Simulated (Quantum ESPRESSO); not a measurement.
# Rh (Rhodium) (Fm-3m) in Quantum ESPRESSO: convergence with k mesh

Aim: find how far k mesh must go before the results for Rh (Rhodium) settle, at LDA. This setting moves, with any that are tied to it; all else stays.

Everything below comes from runs of Quantum ESPRESSO 7.5. Logs are shortened: lines on timing, memory, paths and dates and some standing lists are left out, and cuts for length are marked.

**1. Starting point**

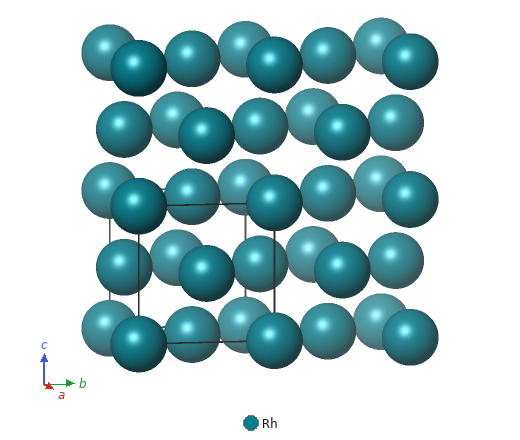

The structure, seen slightly off an axis (rhodium blue).

**2. With k mesh 2 × 2 × 2**

pw.in

```
&CONTROL
  calculation = 'scf'
  prefix = 'pwscf'
  outdir = './tmp'
  pseudo_dir = './pseudo'
  tprnfor = .true.
  tstress = .true.
  disk_io = 'nowf'
/
&SYSTEM
  ibrav = 0
  nat = 1
  ntyp = 1
  ecutwfc = 36
  ecutrho = 216
  nbnd = 15
  occupations = 'smearing'
  smearing = 'fd'
  degauss = 0.00734986
/
&ELECTRONS
  conv_thr = 2d-10
  electron_maxstep = 120
  mixing_beta = 0.5
/
ATOMIC_SPECIES
Rh   102.9055 Rh.LDA_PW-JTH.UPF
CELL_PARAMETERS angstrom
   0.0000000000    1.8978500000    1.8978500000
   1.8978500000    0.0000000000    1.8978500000
   1.8978500000    1.8978500000    0.0000000000
ATOMIC_POSITIONS crystal
Rh     0.0000000000    0.0000000000    0.0000000000
K_POINTS automatic
2 2 2 0 0 0
```

Potentials or basis: JTH 2.0 LDA.

Command:

```
> OMP_NUM_THREADS=1 pw.x -in pw.in > pw.out
```

It took 1.6 s on 1 thread of Arm Neoverse V1, shared host; peak memory 0.05 GiB.

What came out:

- Free energy: -6267.7286 eV
- Pressure: 49.8 GPa
- Band gap on the k mesh: none (metal or under the smearing width)

**3. With k mesh 4 × 4 × 4**

Changes to pw.in since step 2:

```diff
@@ -34,2 +34,2 @@
 K_POINTS automatic
-2 2 2 0 0 0
+4 4 4 0 0 0
```

Potentials or basis: JTH 2.0 LDA.

Command:

```
> OMP_NUM_THREADS=1 pw.x -in pw.in > pw.out
```

Run time: 1.6 s. Hardware: 1 thread of Arm Neoverse V1, shared host; peak memory 0.05 GiB.

What came out:

```yaml
Free_energy: -6271.8867 eV
Pressure: -16.9 GPa
Band_gap_on_the_k_mesh: none (metal or under the smearing width)
```

**4. With k mesh 5 × 5 × 5**

Changes to pw.in since step 3:

```diff
@@ -34,2 +34,2 @@
 K_POINTS automatic
-4 4 4 0 0 0
+5 5 5 0 0 0
```

Command:

```
> OMP_NUM_THREADS=1 pw.x -in pw.in > pw.out
```

Wall time 1.6 s (1 thread of Arm Neoverse V1, shared host); peak memory 0.05 GiB.

What came out:

| Property | Result |
| --- | --- |
| Free energy | -6271.3308 eV |
| Pressure | -6.4 GPa |
| Band gap on the k mesh | none (metal or under the smearing width) |

**5. With k mesh 7 × 7 × 7**

Changes to pw.in since step 4:

```diff
@@ -34,2 +34,2 @@
 K_POINTS automatic
-5 5 5 0 0 0
+7 7 7 0 0 0
```

Command:

```
> OMP_NUM_THREADS=1 pw.x -in pw.in > pw.out
```

Run time: 2.4 s. Hardware: 1 thread of Arm Neoverse V1, shared host; peak memory 0.05 GiB.

Results:

```yaml
Free_energy: -6271.5194 eV
Pressure: -10.8 GPa
Band_gap_on_the_k_mesh: none (metal or under the smearing width)
```

**6. With k mesh 9 × 9 × 9**

Changes to pw.in since step 5:

```diff
@@ -34,2 +34,2 @@
 K_POINTS automatic
-7 7 7 0 0 0
+9 9 9 0 0 0
```

Potentials or basis: JTH 2.0 LDA.

Command:

```
> OMP_NUM_THREADS=1 pw.x -in pw.in > pw.out
```

It took 3 s on 1 thread of Arm Neoverse V1, shared host; peak memory 0.05 GiB.

The run converged. Its results:

* Free energy: -6271.4554 eV
* Pressure: -9.4 GPa
* Band gap on the k mesh: none (metal or under the smearing width)

**7. With k mesh 11 × 11 × 11**

Changes to pw.in since step 6:

```diff
@@ -34,2 +34,2 @@
 K_POINTS automatic
-9 9 9 0 0 0
+11 11 11 0 0 0
```

Command:

```
> OMP_NUM_THREADS=1 pw.x -in pw.in > pw.out
```

It took 4.2 s on 1 thread of Arm Neoverse V1, shared host; peak memory 0.05 GiB.

The run converged. Its results:

* Free energy: -6271.4558 eV
* Pressure: -9.1 GPa
* Band gap on the k mesh: none (metal or under the smearing width)

**8. With k mesh 12 × 12 × 12**

Changes to pw.in since step 7:

```diff
@@ -34,2 +34,2 @@
 K_POINTS automatic
-11 11 11 0 0 0
+12 12 12 0 0 0
```

Command:

```
> OMP_NUM_THREADS=1 pw.x -in pw.in > pw.out
```

Wall time 5.2 s (1 thread of Arm Neoverse V1, shared host); peak memory 0.05 GiB.

Results (log left out):

* Free energy: -6271.4642 eV
* Pressure: -9.6 GPa
* Band gap on the k mesh: none (metal or under the smearing width)

**9. With k mesh 14 × 14 × 14**

Changes to pw.in since step 8:

```diff
@@ -34,2 +34,2 @@
 K_POINTS automatic
-12 12 12 0 0 0
+14 14 14 0 0 0
```

Potentials or basis: JTH 2.0 LDA.

Command:

```
> OMP_NUM_THREADS=1 pw.x -in pw.in > pw.out
```

Run time: 7 s. Hardware: 1 thread of Arm Neoverse V1, shared host; peak memory 0.05 GiB.

It converged, with:

```
Free energy            : -6271.4619 eV
Pressure               : -9.4 GPa
Band gap on the k mesh : none (metal or under the smearing width)
```

**10. With k mesh 17 × 17 × 17**

Changes to pw.in since step 9:

```diff
@@ -34,2 +34,2 @@
 K_POINTS automatic
-14 14 14 0 0 0
+17 17 17 0 0 0
```

Potentials or basis: JTH 2.0 LDA.

Command:

```
> OMP_NUM_THREADS=1 pw.x -in pw.in > pw.out
```

pw.out:

```text
This program is part of the open-source Quantum ESPRESSO suite
     for quantum simulation of materials; please cite
         "P. Giannozzi et al., J. Phys.:Condens. Matter 21 395502 (2009);
         "P. Giannozzi et al., J. Phys.:Condens. Matter 29 465901 (2017);
         "P. Giannozzi et al., J. Chem. Phys. 152 154105 (2020);
     in publications or presentations arising from this work. More details at

     file Rh.LDA_PW-JTH.UPF: wavefunction(s)  4P 0P 4D 0D renormalized
     Message from routine setup:
     using ibrav=0 with symmetry is DISCOURAGED, use correct ibrav instead

     G-vector sticks info
     --------------------
     sticks:   dense  smooth     PW     G-vecs:    dense   smooth      PW
     Sum         379     253     85                 4957     2733     537

     Using Slab Decomposition

     bravais-lattice index     =            0
     lattice parameter (alat)  =       5.0720  a.u.
     unit-cell volume          =      92.2597 (a.u.)^3
     number of atoms/cell      =            1
     number of atomic types    =            1
     number of electrons       =        17.00
     number of Kohn-Sham states=           15
     kinetic-energy cutoff     =      36.0000  Ry
     charge density cutoff     =     216.0000  Ry
     scf convergence threshold =      2.0E-10
     mixing beta               =       0.5000
     number of iterations used =            8  plain     mixing
     Exchange-correlation= SLA PW NOGX NOGC
                           (   1   4   0   0   0   0   0)

     celldm(1)=   5.071959  celldm(2)=   0.000000  celldm(3)=   0.000000
     celldm(4)=   0.000000  celldm(5)=   0.000000  celldm(6)=   0.000000

     crystal axes: (cart. coord. in units of alat)
               a(1) = (   0.000000   0.707107   0.707107 )
               a(2) = (   0.707107   0.000000   0.707107 )
               a(3) = (   0.707107   0.707107   0.000000 )

     reciprocal axes: (cart. coord. in units 2 pi/alat)
               b(1) = ( -0.707107  0.707107  0.707107 )
               b(2) = (  0.707107 -0.707107  0.707107 )
               b(3) = (  0.707107  0.707107 -0.707107 )

     PseudoPot. # 1 for Rh read from file:
     Rh.LDA_PW-JTH.UPF
     Pseudo is Projector augmented-wave + core cor, Zval = 17.0
     Generated using ATOMPAW code
     Shape of augmentation charge: SINC**2
     Using radial grid of 1082 points,  6 beta functions with:
                l(1) =   0
                l(2) =   0
                l(3) =   1
                l(4) =   1
                l(5) =   2
                l(6) =   2
     Q(r) pseudized with 0 coefficients

     atomic species   valence    mass     pseudopotential
     Rh               17.00   102.90550     Rh( 1.00)

     48 Sym. Ops., with inversion, found

   Cartesian axes

     site n.     atom                  positions (alat units)
         1        Rh     tau(   1) = (   0.0000000   0.0000000   0.0000000  )

     number of k points=   165  Fermi-Dirac smearing, width (Ry)=  0.0073

     Number of k-points >= 100: set verbosity='high' to print them.

     Dense  grid:     4957 G-vectors     FFT dimensions: (  24,  24,  24)

     Smooth grid:     2733 G-vectors     FFT dimensions: (  20,  20,  20)

     Initial potential from superposition of free atoms

     starting charge      16.9995, renormalised to      17.0000
     Starting wfcs are   18 randomized atomic wfcs

     Self-consistent Calculation

     iteration #  1     ecut=    36.00 Ry     beta= 0.50
     Davidson diagonalization with overlap
     ethr =  1.00E-02,  avg # of iterations =  7.2

     Threshold (ethr) on eigenvalues was too large:
     Diagonalizing with lowered threshold

     Davidson diagonalization with overlap
     ethr =  7.88E-04,  avg # of iterations =  1.1

     total energy              =    -460.90469294 Ry
     estimated scf accuracy    <       0.13445251 Ry

     iteration #  2     ecut=    36.00 Ry     beta= 0.50
     Davidson diagonalization with overlap
     ethr =  7.91E-04,  avg # of iterations =  2.0
[... 39 lines left out ...]
     total energy              =    -460.94405616 Ry
     estimated scf accuracy    <          1.1E-09 Ry

     iteration #  8     ecut=    36.00 Ry     beta= 0.50
     Davidson diagonalization with overlap
     ethr =  6.32E-12,  avg # of iterations =  4.1

     End of self-consistent calculation

     Number of k-points >= 100: set verbosity='high' to print the bands.

     the Fermi energy is    22.7167 ev

!    total energy              =    -460.94405616 Ry
     total all-electron energy =      -460.944056 Ry
     estimated scf accuracy    <          5.3E-12 Ry
     smearing contrib. (-TS)   =      -0.00308408 Ry
     internal energy E=F+TS    =    -460.94097208 Ry

     The total energy is F=E-TS. E is the sum of the following terms:
     one-electron contribution =     -46.75892652 Ry
     hartree contribution      =      37.16518886 Ry
     xc contribution           =     -22.03270240 Ry
     ewald contribution        =    -184.72827354 Ry
     one-center paw contrib.   =    -244.58625848 Ry

     convergence has been achieved in   8 iterations

     Forces acting on atoms (cartesian axes, Ry/au):

     atom    1 type  1   force =     0.00000000    0.00000000    0.00000000

     Total force =     0.000000     Total SCF correction =     0.000000

     Computing stress (Cartesian axis) and pressure

          total   stress  (Ry/bohr**3)                   (kbar)     P=      -94.81
  -0.00064453  -0.00000000   0.00000000          -94.81       -0.00        0.00
  -0.00000000  -0.00064453   0.00000000           -0.00      -94.81        0.00
   0.00000000   0.00000000  -0.00064453            0.00        0.00      -94.81

=------------------------------------------------------------------------------=
   JOB DONE.
=------------------------------------------------------------------------------=
```

Run time: 10 s. Hardware: 1 thread of Arm Neoverse V1, shared host; peak memory 0.05 GiB.

What came out:

```yaml
Free_energy: -6271.4634 eV
Pressure: -9.5 GPa
Band_gap_on_the_k_mesh: none (metal or under the smearing width)
```

**11. Summary**

```tsv
k mesh	energy less the tightest run, at zero smearing (meV/atom)	pressure (GPa)	SCF cycles	CPU time (s)	peak memory (GiB)
2 × 2 × 2	3832.21	49.85	13	1.6	0.05
4 × 4 × 4	-441.51	-16.93	9	1.6	0.05
5 × 5 × 5	153.81	-6.42	8	1.6	0.05
7 × 7 × 7	-60.78	-10.83	9	2.4	0.05
9 × 9 × 9	6.98	-9.44	8	3	0.05
11 × 11 × 11	9.98	-9.13	8	4.2	0.05
12 × 12 × 12	-2.21	-9.62	8	5.2	0.05
14 × 14 × 14	1.60	-9.43	8	7	0.05
17 × 17 × 17	0.00	-9.48	8	10	0.05
```

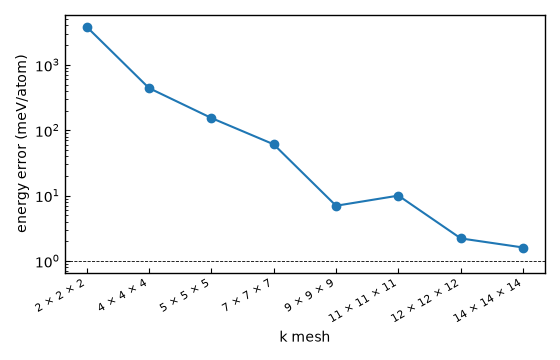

Size of the energy error against the tightest run, which is left out; errors under 0.01 meV/atom are drawn at 0.01, and the dashed line marks 1 meV/atom.

Against the tightest run, the pressure stays within 0.1 GPa from 14 × 14 × 14 on. Not settled before the last step: the energy (to 1 meV/atom). Meshes of other sizes hit other points, so gaps and Fermi surfaces needn't settle smoothly. The tightest run that finished is the yardstick and may itself not be fully converged.

Caveats: the cutoff is low for these files, which shifts pressure and relaxed volume.
